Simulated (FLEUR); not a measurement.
```cif
data_structure
_symmetry_space_group_name_H-M 'P 1'
_symmetry_Int_Tables_number 1
_cell_length_a 3.5360
_cell_length_b 3.5360
_cell_length_c 6.0040
_cell_angle_alpha 90.000
_cell_angle_beta 90.000
_cell_angle_gamma 120.000
_cell_volume 65.01
loop_
_atom_site_label
_atom_site_type_symbol
_atom_site_fract_x
_atom_site_fract_y
_atom_site_fract_z
_atom_site_occupancy
Se1 Se 0.66667 0.33333 0.74480 1
Se2 Se 0.33333 0.66667 0.25520 1
Ti1 Ti 0.00000 0.00000 0.00000 1
```

Space group P-3m1.

Theory: FLEUR Kohn-Sham DFT of a periodic cell, PBE, spin-orbit coupling, all-electron (FLEUR).

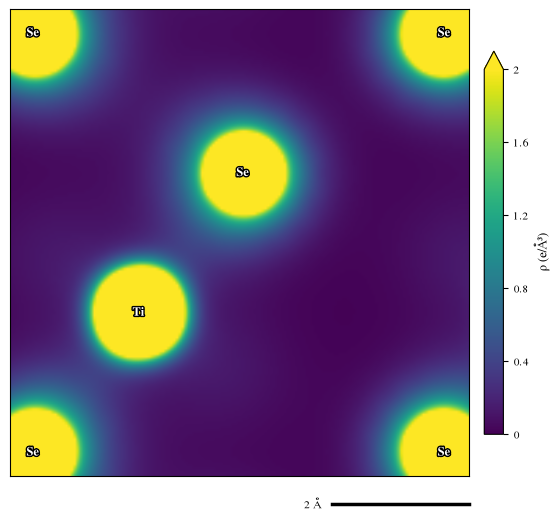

TiSe$_{2}$. Total electron density on the (110) plane of the conventional cell.

The calculation treats all electrons.

> What do the fields say about this system?

The plane passes through Se and Ti nuclei. Ti–Se (2.55 Å): ρ is about 0.43 e/Å³ halfway. Between the atoms the lowest density in this plane is 0.01 e/Å³.

Run time: the PBE band structure with spin-orbit coupling behind this (3 atoms in its input) needed 3.5 min on one thread of Intel Xeon Platinum 8259CL (Skylake/Cascade Lake). The command was `inpgen -f crystal.txt -profile fastHighL; fleur; fleur (bands)`. The host was shared with other jobs.
